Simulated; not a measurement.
Geometry relaxation, with input and output: Al$_{4}$Ru$_{5}$ (part 1 of 2)

- system: Al$_{4}$Ru$_{5}$ (slab, 9 atoms in the cell)
- method: DFT PBEsol, scalar-relativistic, plane waves, PAW, no spin polarisation

The structure derives from an entry of the Crystallography Open Database. The input holds or restrains some coordinates. It belongs to a series of runs on one base structure; here: clean surface, atoms relaxed. Figures and captions count atoms from 1; the log counts them from 0 in places.

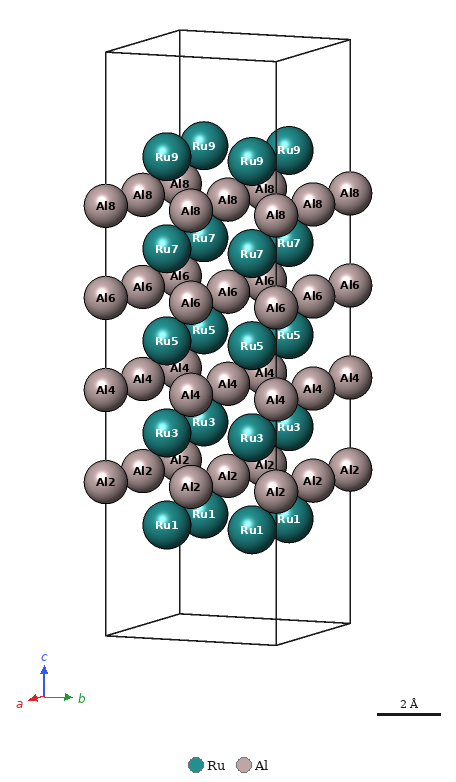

Figure 1. The starting structure (spheres-only view of the 2 × 2 repeat of the cell, with the vacuum cut short, seen slightly off an axis; atoms are numbered from 1 in the order of the input). An atom can appear more than once, as a periodic image.

Summary:

- outcome: converged under the restraints of the input
- electrons treated: 92
- free energy: −31181.2264 eV
- work function, top face: 4.41 eV
- work function, bottom face: 4.49 eV
- Fermi energy: 4.522 eV
- gap on the k-point mesh: none (metallic)
- final volume: 286.09 Å³
- work function (upper face): 4.41 eV
- largest force (length of the vector) at the end, held atoms and coordinates included: 0.850 eV/Å
- hardware: 1 thread of Arm Neoverse N1, 24 GiB of memory available, shared host
- wall time: 2.3 min
- peak memory: 0.51 GiB

Input:
```yaml
crystal:
  lattice:
    - [2.9916, 0.0, 0.0]
    - [0.0, 2.9916, 0.0]
    - [0.0, 0.0, 31.9663998047]
  atoms:
    - { symbol: Ru, position: [0.5, 0.5, 0.3128284718] }
    - { symbol: Al, position: [0.0, 0.0, 0.3596213492] }
    - { symbol: Ru, position: [0.5, 0.5, 0.4064142359] }
    - { symbol: Al, position: [0.0, 0.0, 0.4532071133] }
    - { symbol: Ru, position: [0.5, 0.5, 0.5] }
    - { symbol: Al, position: [0.0, 0.0, 0.5467928867] }
    - { symbol: Ru, position: [0.5, 0.5, 0.5935857641] }
    - { symbol: Al, position: [0.0, 0.0, 0.6403786508] }
    - { symbol: Ru, position: [0.5, 0.5, 0.6871715282] }
basis:
  ecutwfc: 420
  fft_grid_basis: typed
kpoints:
  mp_grid: { grid: [9, 9, 1] }
hamiltonian:
  xc: pbesol
scf:
  occupations: { method: gaussian, width: 0.1 }
output:
  forces: true
  eigenvalues: true
efield:
  axis: 3
  dipole_correction: true
  ramp_width: 0.04
relax:
  adjacent_minimum: "off"
  f_tol: 0.04
  max_steps: 40
  constraints: [{ sites: [0, 1, 2, 3] }]
```

Launch command:
```bash
dft run input.yaml --threads 1 --pin off --max-ram 2211MiB --backend cpu --events-out ev --progress --plain --runs-dir out
```

What the program printed:
```
Engine: dft, aarch64-unknown-linux-gnu
Pseudopotentials: kind: paw
Pseudopotential: Ru, paw, valence charge 16, recommended cutoff 420 eV (normal), Ru.paw
Pseudopotential: Al, paw, valence charge 3, recommended cutoff 420 eV (normal), Al.paw
Functional definition: PBEsol
  exchange = pbesol_x
  correlation = pbesol_c
Crystal: 9 atoms, lattice volume = 286.089 Å³
Basis set: ecut = 420 eV, 5399 PW (Γ), exchange–correlation on 40×40×432 points (8 copies of the dense FFT grid, shifted against one another)
Bands: 56, of which v1, the nominal top of the filled ones, is band 46 counted from 1 (45 counted from 0)
Symmetry: 8 space group operations
k-points: 15 of 81
Non-local potential: Ru, projectors of the file, l = 0: 3, l = 1: 2, l = 2: 2, l = 3: 1
Non-local potential: Al, projectors of the file, l = 0: 2, l = 1: 2, l = 2: 1
PAW form: soft (Blöchl's): semilocal exchange-correlation on the pseudo side does not see the compensation charge
PAW frozen core: Ru, regenerated for the run's functional, and the local potential with it (the file was generated under x = pbe(κ = 0.804, μ = 0.2195149727645171), c = pbe(β = 0.06672455060314922))
PAW frozen core: Al, regenerated for the run's functional, and the local potential with it (the file was generated under x = pbe(κ = 0.804, μ = 0.2195149727645171), c = pbe(β = 0.06672455060314922))
PAW one-centre angular grid: Ru, 590 points (default); XC on 64 Gauss nodes
PAW one-centre angular grid: Al, 110 points (default); XC on 64 Gauss nodes
Initial density: superposition of atomic densities (neutral atoms: chi_scale 0, normalization atom), corrected by the library's trained network
Initial wavefunctions: pseudopotential atomic-orbital guess
Functional: x = pbesol(κ = 0.804, μ = 0.12345679012345678), c = pbesol(β = 0.046)
SCF iter   1: F=—  HF=-31181.193982 eV  |F-HF|=—  |Δ(HF+E_count)|=         —  Δρ=9.38e-3  dr2=6.28e-1  ethr=1.77e-3  p=0.000 e·Å  D=3.21e-13 V/Å  ΔV_dip=-0.00 eV  dr2_dipole=1.43e-6  V_vac-E_F(+/−)=4.34/4.34 eV  ⟨swp⟩=9.1  Hψ=4041  notcnv=0  defer=4
efield: sawtooth ramp at fractional position 0.9800 (placed from the atoms, in the widest stretch of the axis that holds none; the zero of the levels goes with the place), width 0.0400; the density the first Hamiltonian is built on has a dipole p = 0.000 e·Å; the dipole correction subtracts the counter field D = 3.21e-13 V/Å, which shifts the + side's vacuum level by -0.00 eV against the − side's; the planar-averaged density in the ramp window peaks in size at 9.8e-6 e/Å³
preconditioner: auto → LDOS  [metal: Δε(μ)=0.008 eV  Ē_g=4.987 eV  σ=0.100 eV  W_gap=0.04  n_scr=58 (ndim 8)  ℏωp=15.8 eV  f_vac=0.517  D(μ)=10.81/eV (n_scr^D=86)  β→1.0]
SCF iter   2: F=—  HF=-31181.163707 eV  |F-HF|=—  |Δ(HF+E_count)|=   3.03e-2  Δρ=6.55e-3  dr2=1.26e-1  ethr=6.83e-4  p=-0.000 e·Å  D=-5.49e-6 V/Å  ΔV_dip=0.00 eV  dr2_dipole=1.18e-5  V_vac-E_F(+/−)=4.58/4.58 eV  ⟨swp⟩=2.3  Hψ=1397  notcnv=0  defer=36
SCF iter   3: F=—  HF=-31181.143139 eV  |F-HF|=—  |Δ(HF+E_count)|=   2.06e-2  Δρ=1.72e-3  dr2=2.53e-2  ethr=1.37e-4  p=-0.000 e·Å  D=-1.44e-6 V/Å  ΔV_dip=0.00 eV  dr2_dipole=4.66e-7  V_vac-E_F(+/−)=4.47/4.47 eV  ⟨swp⟩=2.0  Hψ=1330  notcnv=0  defer=36
SCF iter   4: F=—  HF=-31181.140811 eV  |F-HF|=—  |Δ(HF+E_count)|=   2.33e-3  Δρ=4.50e-4  dr2=8.75e-4  ethr=2.76e-5  p=0.000 e·Å  D=2.59e-6 V/Å  ΔV_dip=-0.00 eV  dr2_dipole=3.97e-8  V_vac-E_F(+/−)=4.49/4.49 eV  ⟨swp⟩=2.3  Hψ=1167  notcnv=0  defer=32
SCF iter   5: F=—  HF=-31181.140740 eV  |F-HF|=—  |Δ(HF+E_count)|=   7.07e-5  Δρ=1.23e-4  dr2=4.22e-5  ethr=9.51e-7  p=0.000 e·Å  D=1.72e-6 V/Å  ΔV_dip=-0.00 eV  dr2_dipole=8.41e-9  V_vac-E_F(+/−)=4.50/4.50 eV  ⟨swp⟩=2.5  Hψ=1503  notcnv=0  defer=31
SCF iter   6: F=-31181.140757 eV  HF=-31181.140754 eV  |F-HF|=2.66e-6  |Δ(HF+E_count)|=   1.36e-5  Δρ=4.62e-5  dr2=5.14e-6  ethr=4.35e-8  p=0.000 e·Å  D=8.95e-7 V/Å  ΔV_dip=-0.00 eV  dr2_dipole=9.59e-10  V_vac-E_F(+/−)=4.50/4.50 eV  ⟨swp⟩=16.1  Hψ=3969  notcnv=0
SCF 1 converged in 6 iterations: F = -31181.140757 eV  dr2 = 5.14e-6
  greatest PAW one-centre occupation: 0.999 electrons in one spin orbital (limit 2), on the Ru atom at site 8 (counted from 0), in its partial waves of l = 0
relax step   1: F+E_penalty+E_count = -31181.14075652 eV  Δ(F+E_penalty+E_count) = +0.000e0 eV  max|allowed force component| = 8.556e-1 eV/Å  Δτ_max = 0.0000 Å  (6 SCF iters, dr2 threshold 4.00e-5 eV, accepted)
Initial density: handed on by an earlier stage of this run
Initial wavefunctions: those handed on with the density
SCF iter   1: F=—  HF=-31181.324094 eV  |F-HF|=—  |Δ(HF+E_count)|=         —  Δρ=1.60e-2  dr2=7.52e0  ethr=3.10e-3  p=0.000 e·Å  D=9.39e-7 V/Å  ΔV_dip=-0.00 eV  dr2_dipole=3.65e0  V_vac-E_F(+/−)=4.46/4.46 eV  ⟨swp⟩=3.9  Hψ=1868  notcnv=0  defer=33
efield: sawtooth ramp at fractional position 0.9800 (handed on by an earlier solve), width 0.0400; the density the first Hamiltonian is built on has a dipole p = 0.000 e·Å; the dipole correction subtracts the counter field D = 9.39e-7 V/Å, which shifts the + side's vacuum level by -0.00 eV against the − side's; the planar-averaged density in the ramp window peaks in size at 1.1e-6 e/Å³
preconditioner: auto → LDOS  [metal: Δε(μ)=0.010 eV  Ē_g=5.109 eV  σ=0.100 eV  W_gap=0.06  n_scr=58 (ndim 8)  ℏωp=15.8 eV  f_vac=0.523  D(μ)=11.84/eV (n_scr^D=94)  β→1.0]
SCF iter   2: F=—  HF=-31181.250268 eV  |F-HF|=—  |Δ(HF+E_count)|=   7.38e-2  Δρ=5.90e-3  dr2=2.40e-1  ethr=3.10e-3  p=0.014 e·Å  D=8.77e-3 V/Å  ΔV_dip=-0.28 eV  dr2_dipole=5.15e-2  V_vac-E_F(+/−)=4.22/4.50 eV  ⟨swp⟩=2.0  Hψ=1161  notcnv=0  defer=41
SCF iter   3: F=—  HF=-31181.240824 eV  |F-HF|=—  |Δ(HF+E_count)|=   9.44e-3  Δρ=4.33e-3  dr2=1.27e-1  ethr=2.61e-4  p=0.005 e·Å  D=3.14e-3 V/Å  ΔV_dip=-0.10 eV  dr2_dipole=5.07e-3  V_vac-E_F(+/−)=4.41/4.51 eV  ⟨swp⟩=3.0  Hψ=1641  notcnv=0  defer=43
SCF iter   4: F=—  HF=-31181.222191 eV  |F-HF|=—  |Δ(HF+E_count)|=   1.86e-2  Δρ=6.10e-4  dr2=2.92e-3  ethr=1.38e-4  p=0.007 e·Å  D=4.28e-3 V/Å  ΔV_dip=-0.14 eV  dr2_dipole=3.12e-4  V_vac-E_F(+/−)=4.36/4.50 eV  ⟨swp⟩=2.1  Hψ=1428  notcnv=0  defer=43
SCF iter   5: F=—  HF=-31181.221562 eV  |F-HF|=—  |Δ(HF+E_count)|=   6.28e-4  Δρ=2.81e-4  dr2=1.41e-3  ethr=3.18e-6  p=0.006 e·Å  D=3.68e-3 V/Å  ΔV_dip=-0.12 eV  dr2_dipole=3.54e-5  V_vac-E_F(+/−)=4.38/4.50 eV  ⟨swp⟩=3.0  Hψ=1472  notcnv=0  defer=42
SCF iter   6: F=—  HF=-31181.221587 eV  |F-HF|=—  |Δ(HF+E_count)|=   2.46e-5  Δρ=1.83e-4  dr2=2.32e-4  ethr=1.53e-6  p=0.005 e·Å  D=3.25e-3 V/Å  ΔV_dip=-0.10 eV  dr2_dipole=1.01e-5  V_vac-E_F(+/−)=4.39/4.49 eV  ⟨swp⟩=1.1  Hψ=798  notcnv=0  defer=42
SCF iter   7: F=-31181.221600 eV  HF=-31181.221602 eV  |F-HF|=1.58e-6  |Δ(HF+E_count)|=   1.48e-5  Δρ=3.74e-5  dr2=7.22e-6  ethr=4.97e-8  p=0.005 e·Å  D=2.89e-3 V/Å  ΔV_dip=-0.09 eV  dr2_dipole=1.09e-7  V_vac-E_F(+/−)=4.40/4.49 eV  ⟨swp⟩=17.1  Hψ=4490  notcnv=0
SCF 2 converged in 7 iterations: F = -31181.221600 eV  dr2 = 7.22e-6
relax step   2: F+E_penalty+E_count = -31181.22160034 eV  Δ(F+E_penalty+E_count) = -8.084e-2 eV  max|allowed force component| = 1.597e-1 eV/Å  Δτ_max = 0.1947 Å  (7 SCF iters, dr2 threshold 4.58e-5 eV, accepted)
iter 1 solved again at ethr=2.37e-3 eV; its pass at ethr=3.10e-3 eV (dr2=2.18e0 eV) is discarded
SCF iter   1: F=—  HF=-31181.248515 eV  |F-HF|=—  |Δ(HF+E_count)|=         —  Δρ=7.32e-3  dr2=2.09e0  ethr=2.37e-3  p=0.005 e·Å  D=2.89e-3 V/Å  ΔV_dip=-0.09 eV  dr2_dipole=9.56e-1  V_vac-E_F(+/−)=4.38/4.47 eV  ⟨swp⟩=1.1  Hψ=2428  notcnv=0  defer=39
efield: sawtooth ramp at fractional position 0.9800 (handed on by an earlier solve), width 0.0400; the density the first Hamiltonian is built on has a dipole p = 0.005 e·Å; the dipole correction subtracts the counter field D = 2.89e-3 V/Å, which shifts the + side's vacuum level by -0.09 eV against the − side's; the planar-averaged density in the ramp window peaks in size at 8.3e-7 e/Å³
preconditioner: auto → LDOS  [metal: Δε(μ)=0.010 eV  Ē_g=5.111 eV  σ=0.100 eV  W_gap=0.05  n_scr=58 (ndim 8)  ℏωp=15.8 eV  f_vac=0.525  D(μ)=11.51/eV (n_scr^D=94)  β→1.0]
SCF iter   2: F=—  HF=-31181.232959 eV  |F-HF|=—  |Δ(HF+E_count)|=   1.56e-2  Δρ=1.99e-3  dr2=5.77e-2  ethr=2.27e-3  p=0.006 e·Å  D=3.76e-3 V/Å  ΔV_dip=-0.12 eV  dr2_dipole=2.39e-2  V_vac-E_F(+/−)=4.37/4.49 eV  ⟨swp⟩=1.3  Hψ=805  notcnv=0  defer=39
SCF iter   3: F=—  HF=-31181.228906 eV  |F-HF|=—  |Δ(HF+E_count)|=   4.05e-3  Δρ=1.63e-3  dr2=1.76e-2  ethr=6.27e-5  p=0.005 e·Å  D=3.17e-3 V/Å  ΔV_dip=-0.10 eV  dr2_dipole=7.86e-4  V_vac-E_F(+/−)=4.40/4.50 eV  ⟨swp⟩=2.4  Hψ=1501  notcnv=0  defer=39
SCF iter   4: F=—  HF=-31181.226654 eV  |F-HF|=—  |Δ(HF+E_count)|=   2.25e-3  Δρ=2.02e-4  dr2=2.84e-4  ethr=1.91e-5  p=0.005 e·Å  D=3.22e-3 V/Å  ΔV_dip=-0.10 eV  dr2_dipole=5.39e-8  V_vac-E_F(+/−)=4.39/4.50 eV  ⟨swp⟩=2.1  Hψ=1290  notcnv=0  defer=39
SCF iter   5: F=—  HF=-31181.226653 eV  |F-HF|=—  |Δ(HF+E_count)|=   1.44e-6  Δρ=8.49e-5  dr2=1.10e-4  ethr=3.09e-7  p=0.005 e·Å  D=3.02e-3 V/Å  ΔV_dip=-0.10 eV  dr2_dipole=2.19e-6  V_vac-E_F(+/−)=4.40/4.49 eV  ⟨swp⟩=3.1  Hψ=1496  notcnv=0  defer=39
SCF iter   6: F=—  HF=-31181.226651 eV  |F-HF|=—  |Δ(HF+E_count)|=   2.18e-6  Δρ=4.24e-5  dr2=1.78e-5  ethr=1.19e-7  p=0.005 e·Å  D=2.91e-3 V/Å  ΔV_dip=-0.09 eV  dr2_dipole=9.64e-7  V_vac-E_F(+/−)=4.40/4.49 eV  ⟨swp⟩=1.3  Hψ=831  notcnv=0  defer=39
SCF iter   7: F=—  HF=-31181.226422 eV  |F-HF|=—  |Δ(HF+E_count)|=   2.28e-4  Δρ=8.25e-6  dr2=7.12e-7  ethr=1.93e-8  p=0.004 e·Å  D=2.81e-3 V/Å  ΔV_dip=-0.09 eV  dr2_dipole=9.93e-8  V_vac-E_F(+/−)=4.40/4.49 eV  ⟨swp⟩=2.1  Hψ=1112  notcnv=0  defer=41
iter 8 did not close the SCF: its close was put off until two iterations running show no level that it waits for move by more than its bar (scf_convergence_deferred on its scf_iter line)
SCF iter   8: F=-31181.226423 eV  HF=-31181.226423 eV  |F-HF|=1.31e-8  |Δ(HF+E_count)|=   3.91e-7  Δρ=3.39e-6  dr2=6.48e-8  ethr=1.09e-10  p=0.004 e·Å  D=2.76e-3 V/Å  ΔV_dip=-0.09 eV  dr2_dipole=4.35e-10  V_vac-E_F(+/−)=4.40/4.49 eV  ⟨swp⟩=16.7  Hψ=4575  notcnv=0
iter 9 did not close the SCF: its close was put off until two iterations running show no level that it waits for move by more than its bar (scf_convergence_deferred on its scf_iter line)
SCF iter   9: F=-31181.226423 eV  HF=-31181.226423 eV  |F-HF|=8.39e-9  |Δ(HF+E_count)|=   3.28e-8  Δρ=1.05e-6  dr2=1.02e-8  ethr=7.04e-11  p=0.004 e·Å  D=2.75e-3 V/Å  ΔV_dip=-0.09 eV  dr2_dipole=7.51e-11  V_vac-E_F(+/−)=4.40/4.49 eV  ⟨swp⟩=5.1  Hψ=3194  notcnv=0
SCF iter  10: F=-31181.226423 eV  HF=-31181.226423 eV  |F-HF|=4.49e-9  |Δ(HF+E_count)|=   8.91e-9  Δρ=3.62e-7  dr2=1.34e-9  ethr=1.11e-11  p=0.004 e·Å  D=2.74e-3 V/Å  ΔV_dip=-0.09 eV  dr2_dipole=8.21e-11  V_vac-E_F(+/−)=4.41/4.49 eV  ⟨swp⟩=3.5  Hψ=2569  notcnv=0
SCF 3 converged in 10 iterations: F = -31181.226423 eV  dr2 = 1.34e-9
relax step   3: F+E_penalty+E_count = -31181.22642286 eV  Δ(F+E_penalty+E_count) = -4.823e-3 eV  max|allowed force component| = 2.301e-2 eV/Å  Δτ_max = 0.0551 Å  (10 SCF iters, accepted)
```
